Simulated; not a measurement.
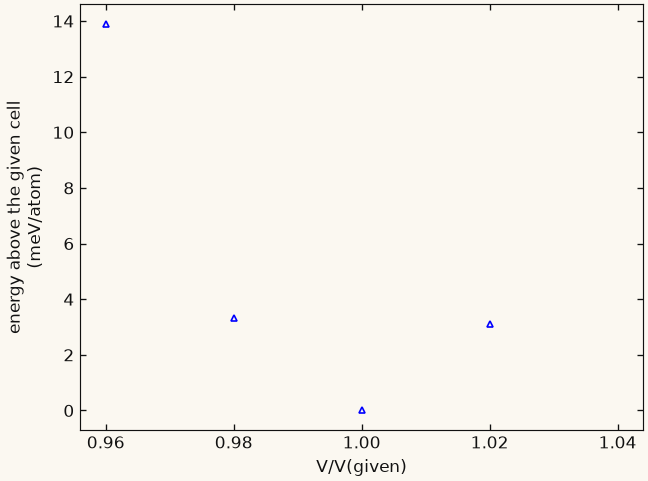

The figure shows the energy above the given cell against V/V(given) for VN, space group Fm-3m (No. 225).

Cell as given: a = 2.947 Å, b = 2.947 Å, c = 2.947 Å, α = 60.00°, β = 60.00°, γ = 60.00°; 2 atoms.

Computed with an electronic-structure code: plane-wave density functional theory, PAW datasets, Gaussian smearing 0.05 eV: equation of state, the given zero-pressure cell scaled in volume with shape and atoms relaxed (as far as symmetry leaves them free). Level: BLYP, collinear spin. The state reached is without moments.

```tsv
setting	value
exact exchange fraction	0
fraction rule	fixed
exchange screening	0 1/Å
wave cutoff	420 eV
k mesh	10×10×10
```

V(given) is 9.05 Å³/atom.

The point at V/V(given) 1.04 is left out of the plot. What does the calculation give there?

```tsv
V/V(given)	energy above the given cell (meV/atom)
1.04	12.07
```

Caveats: in some of the runs the starting moments died away.

Run times: 5 of the runs behind this (BLYP single point; inputs of 2 atoms) took 2.2 to 3.6 s of wall time each (median 2.7 s), on 4 threads of Arm Neoverse V1. The hosts were shared, and the program was a development build.
